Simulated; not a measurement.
Structure data:

```xyz
8
Lattice="5.8443 0.0000 0.0000 0.0000 5.8443 0.0000 0.0000 0.0000 5.8443" Properties=species:S:1:pos:R:3 pbc="T T T"
Zn    0.0000    0.0000    0.0000
Se    1.4611    1.4611    4.3832
Zn    0.0000    2.9221    2.9221
Se    1.4611    4.3832    1.4611
Zn    2.9221    0.0000    2.9221
Se    4.3832    1.4611    1.4611
Zn    2.9221    2.9221    0.0000
Se    4.3832    4.3832    4.3832
```

### Describe what this structure looks like.

Formula: ZnSe. The space group is F-43m (No. 216); the lattice is face-centred cubic. Type of structure: zinc blende (sphalerite type). It has 8 atoms to the cell (4 Zn, 4 Se). The Zn atoms are each bonded to four Se in a tetrahedral arrangement at 2.53 Å. Se is linked to four Zn in a tetrahedral arrangement at 2.53 Å. The bonds build a three-dimensional framework.

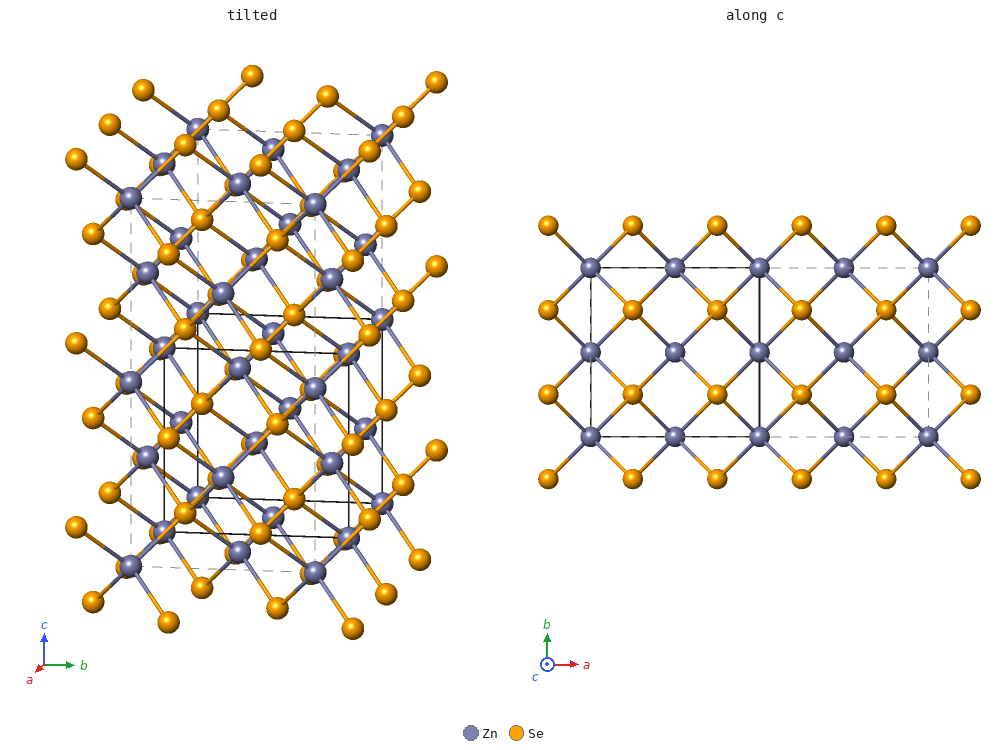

Drawn in the ball-and-stick manner and seen slightly off an axis and along the c axis. A block of 2×1×2 cells is shown, with one conventional unit cell in solid outline. Some neighbours outside the box are added. Colours: zinc blue, selenium orange.

The structure was taken from a structure based on an entry of the Crystallography Open Database. The cell was then strained or its atoms displaced on purpose. It was the input of a calculation with the program.

Timing: a run of the PBE single point behind this (2 atoms in its input) needed 3.1 s of wall time on one thread of Arm Neoverse V1, with a peak memory of 0.32 GiB. Launch command: `dft run input.yaml --threads 1 --pin off --max-ram 2560MiB --backend cpu --events-out ev --progress --plain --runs-dir out`. The host was shared, so the time is rough. The program was a development build.
